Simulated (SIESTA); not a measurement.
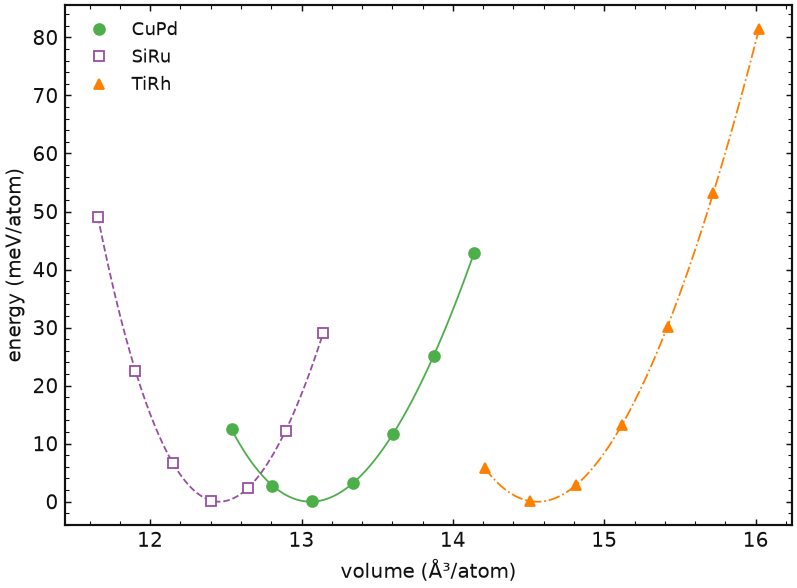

The figure shows the energy against volume, with one curve for each compound, for CuPd, SiRu and TiRh (all in space group Pm-3m (No. 221)).

Method: DFT in numerical atomic orbitals with pseudopotentials, no spin polarisation; energies at scaled volumes of the given cell, shape and fractions fixed, counted from the fit's minimum, third-order Birch-Murnaghan fit (SIESTA 5.4.2). Level: PBEsol.

- k mesh: 9×9×9
- occupations: Fermi–Dirac
- smearing width: 0.05 eV
- potentials: PseudoDojo 0.4 standard, converted to PSML, two zetas on semicore shells

Q: Order the curves by fitted equilibrium volume, smallest first.

A: SiRu 12.457, CuPd 13.060, TiRh 14.558 Å³/atom.

Q: Order the curves by fitted bulk modulus, smallest first.

A: CuPd 177.6, TiRh 212.8, SiRu 270.9 GPa.

Caveats: mulliken charges of long orbitals; short basis over semicore shells (CuPd).

Time and hardware: 3 timed runs behind this (PBEsol equation of state; inputs of 2 atoms) took 7.9 to 11 min of wall time each, on one thread of Arm Neoverse V1 or Arm Neoverse V2. The hosts were shared, so the times are rough.
